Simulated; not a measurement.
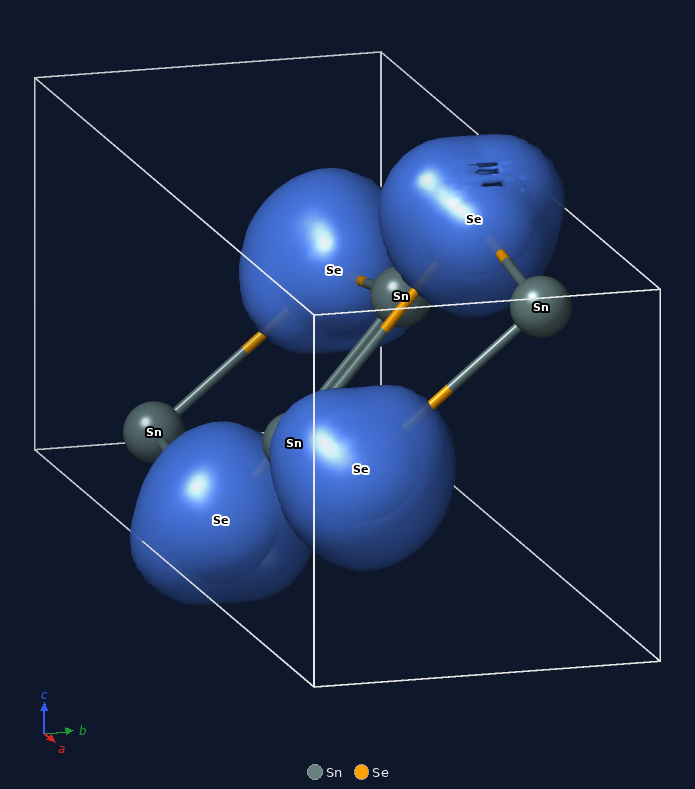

Figure 1: SnSe. Isosurface of the ELF at 0.75 (blue), seen slightly off an axis. Core shells and regions of very low density are left out. Sticks mark near contacts.

Space group Pnma.

Method: DFT PBE, scalar-relativistic, plane waves, PAW.

Core electrons are frozen (PAW), and the valence fields are smoothed inside the atomic spheres.

```yaml
crystal:
  lattice:
    - [11.42000, 0.00000, 0.00000]
    - [0.00000, 4.19000, 0.00000]
    - [0.00000, 0.00000, 4.46000]
  atoms:
    - { symbol: Sn, position: [0.11716, 0.25000, 0.10421] }
    - { symbol: Sn, position: [0.38284, 0.75000, 0.60421] }
    - { symbol: Sn, position: [0.61716, 0.25000, 0.39579] }
    - { symbol: Sn, position: [0.88284, 0.75000, 0.89579] }
    - { symbol: Se, position: [0.35742, 0.25000, 0.02113] }
    - { symbol: Se, position: [0.14258, 0.75000, 0.52113] }
    - { symbol: Se, position: [0.85742, 0.25000, 0.47887] }
    - { symbol: Se, position: [0.64258, 0.75000, 0.97887] }
```

### Identify the bonds, lone pairs and shells in this picture.

At this value the surface marks out four regions wrapped around Se (the valence shell of each), counted in one cell of 8 atoms. Any copies at cell faces, edges or corners count once.

Values along some short contacts:
Sn–Se (2.77 Å): the ELF is about 0.55 at the midpoint. Sn–Se (2.82 Å): the ELF is about 0.50 at the midpoint.

### Metal or insulator at this level of theory?

It is gapped, with a Kohn–Sham gap of 0.49 eV on the k-point mesh (the band edges may lie off the mesh, which would make the gap smaller).

The PBE relaxation behind this (8 atoms in its input) took 4.6 min of wall time on 8 threads of Arm Neoverse N1, with a peak memory of 2 GiB. Launch command: `dft run input.yaml --threads 8 --pin off --max-ram 22528MiB --backend cpu --events-out ev --progress --plain --runs-dir out`. The host was shared, and the program was a development build.
